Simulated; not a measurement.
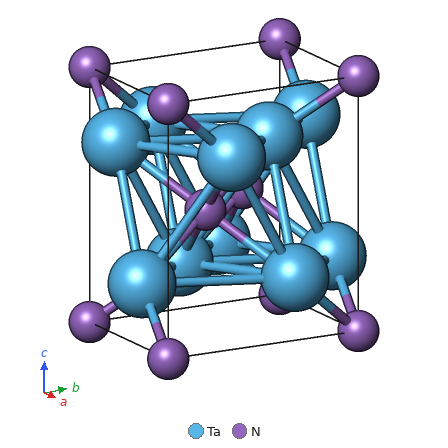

System: Ta₂N, space group P-31m (No. 162). The picture shows the cell.

Structure:
```yaml
crystal:
  lattice:
    - [5.29092, 0.00000, 0.00000]
    - [-2.64546, 4.58207, 0.00000]
    - [0.00000, 0.00000, 4.93032]
  atoms:
    - { symbol: Ta, position: [0.66675, 0.66675, 0.75334] }
    - { symbol: Ta, position: [0.00000, 0.33325, 0.75334] }
    - { symbol: Ta, position: [0.33325, 0.00000, 0.75334] }
    - { symbol: Ta, position: [0.33325, 0.33325, 0.24666] }
    - { symbol: Ta, position: [0.00000, 0.66675, 0.24666] }
    - { symbol: Ta, position: [0.66675, 0.00000, 0.24666] }
    - { symbol: N, position: [0.66667, 0.33333, 0.50000] }
    - { symbol: N, position: [0.33333, 0.66667, 0.50000] }
    - { symbol: N, position: [0.00000, 0.00000, 0.00000] }
```

Calculation: energy, stress and cell of a relaxed crystal along a series of strains, atoms and what the cell freedom names relaxed within the symmetry; stress is positive in compression; plane waves with PAW datasets, Γ-centred k mesh; energies extrapolated to zero smearing. Level: r2SCAN, no spin polarisation.

```
       setting                          value
   wave cutoff                         500 eV
        k mesh                        12×12×8
   occupations                       Gaussian
smearing width                         0.1 eV
   strain kind                      isotropic
  cell freedom  cell held, all vectors scaled
```

The stress yy equals the stress xx.

Describe the result: the energy change, stress zz and stress xx against strain. The strain takes the values −2, −1, 0, 1, 2 %.

The energy rises on both sides of the starting structure, which is therefore a minimum along this path. The energy change is 47.91 meV/atom at strain −2 % and 42.20 meV/atom at 2 %; the lowest computed point is at strain 0 % (0.00 meV/atom), and no other minimum shows. The stress zz falls from 21.22 GPa at strain −2 % to −16.10 GPa at 2 %, and changes sign near 0 %. The stress xx falls from 20.51 GPa at strain −2 % to −15.59 GPa at 2 %, and changes sign near 0 %. The solid is metallic at every point.

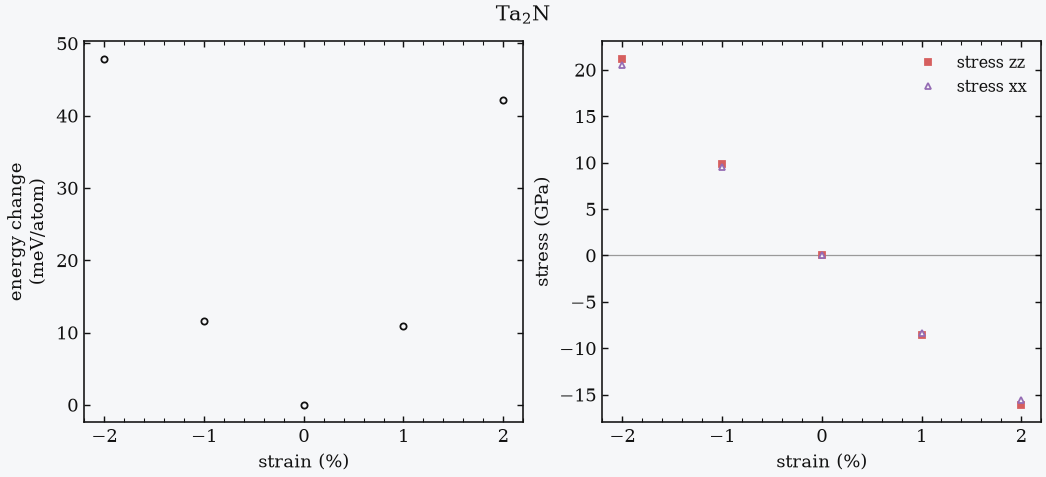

Keep in mind: no spin polarisation, a magnetic state may lie lower; odd electron count without spin.

Wall times with 9 atoms in the input: r2SCAN single point, 36 s; r2SCAN relaxation (4 runs), 1.8 to 1.9 min each. They ran on 2 threads of virtual AMD Turin (Zen 5). Launch command: `dft run input.yaml --threads 2 --pin off --max-ram 5120MiB --backend cpu --events-out ev --progress --plain --runs-dir out`. The times give a sense of scale, and aren't a controlled comparison. The hosts were shared with other jobs. The program was a development build.
